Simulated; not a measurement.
The structure in question:

```
Al As
1.0
     4.04165    0.00000    0.00000
    -2.02083    3.50017    0.00000
     0.00000    0.00000    6.64117
Al As
2 2
Direct
  0.33333 0.66667 0.00070
  0.66667 0.33333 0.50070
  0.33333 0.66667 0.37530
  0.66667 0.33333 0.87530
```

> Describe what this structure looks like.

Composition: AlAs. The structure has P6_3mc (No. 186) symmetry and a primitive hexagonal lattice. The structure is of the kind named wurtzite. Cell content 2 Al, 2 As; Z = 2. Each Al atom is coordinated by four As in a tetrahedral arrangement at 2.48 to 2.49 Å. Each As atom has four Al in a tetrahedral arrangement at 2.48 to 2.49 Å around it. The bonds build a three-dimensional framework.

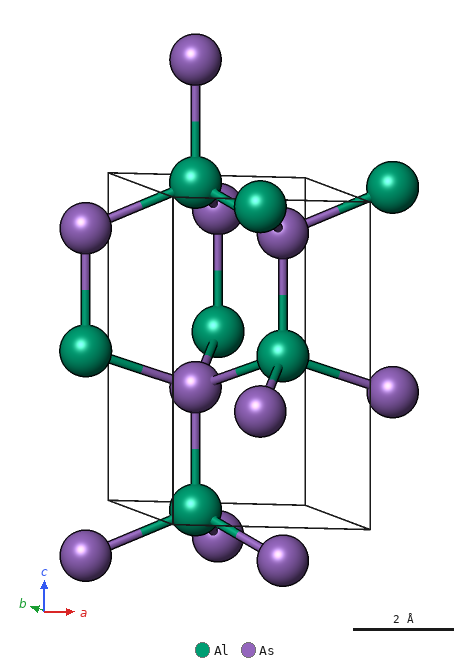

The crystal in a ball-and-stick representation, seen slightly off an axis. The conventional unit cell is outlined; an atom on or near a face, edge or corner is repeated at each equivalent position. The first bonded neighbours in the surrounding cells are also shown.

Starting structure: a structure listed in the Materials Project. Earlier steps of the study, as a rule a relaxation of our own, may have changed the cell and positions, so they can lie some per cent off the listed ones. A calculation with the program used it as input.

Timing: a run of the calculation behind this (4 atoms in its input) needed 6.9 s of wall time on 4 threads of Arm Neoverse V1, with a peak memory of 0.41 GiB. The command was `dft run input.yaml --threads 4 --pin off --max-ram 8192MiB --backend cpu --events-out ev --progress --plain --runs-dir out`. The host was shared with other jobs. The program was a development build.
